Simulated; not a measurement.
Cell and atoms:

```
Ti O
1.0
     2.80356    0.00000    0.00000
    -1.40178    2.42795    0.00000
     0.00000    0.00000    2.81862
Ti O
1 1
Direct
  0.66667 0.33333 0.50000
  0.00000 0.00000 0.00000
```

Question: Give a crystallographic description of this input.

Answer: Formula: TiO. The atoms follow space group P-6m2 (No. 187); the Bravais lattice is primitive hexagonal. Prototype: tungsten carbide (WC) type. One cell contains 1 Ti, 1 O, 2 atoms in all. Every Ti atom has eight Ti and six O (2.80 to 2.82 Å to Ti, 2.15 Å to O) as neighbours. The O atoms are each bonded to six Ti in a trigonal prismatic arrangement at 2.15 Å. The bonds build a three-dimensional framework.

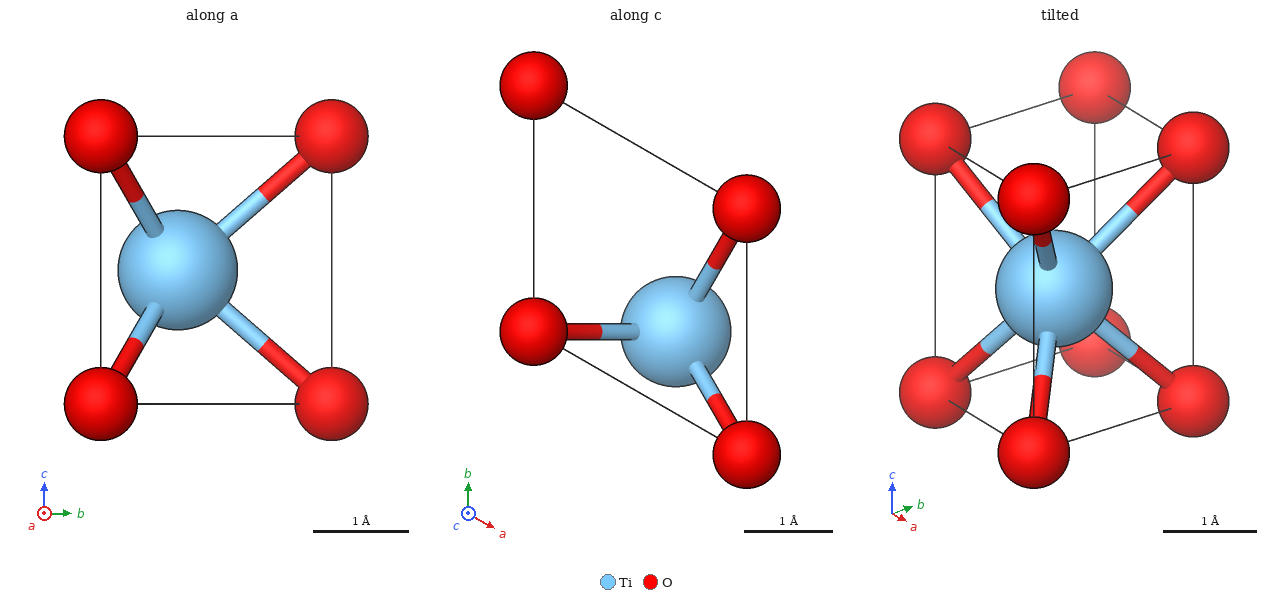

Drawn in the ball-and-stick manner and seen along the a axis, along the c axis and slightly off an axis. One conventional unit cell is framed, with atoms on its boundary repeated. Colours: titanium blue, oxygen red.

Provenance: a structure as deposited in the Crystallography Open Database. Earlier steps of the study may have refined or changed the cell and positions. It was run through an electronic-structure code as a DFT input.

A run of the r2SCAN single point behind this (2 atoms in its input) took 1.7 min of wall time on one thread of Intel Xeon at 2.5 GHz (Skylake/Cascade Lake), with a peak memory of 0.51 GiB. The host was shared with other jobs. The program was a development build.
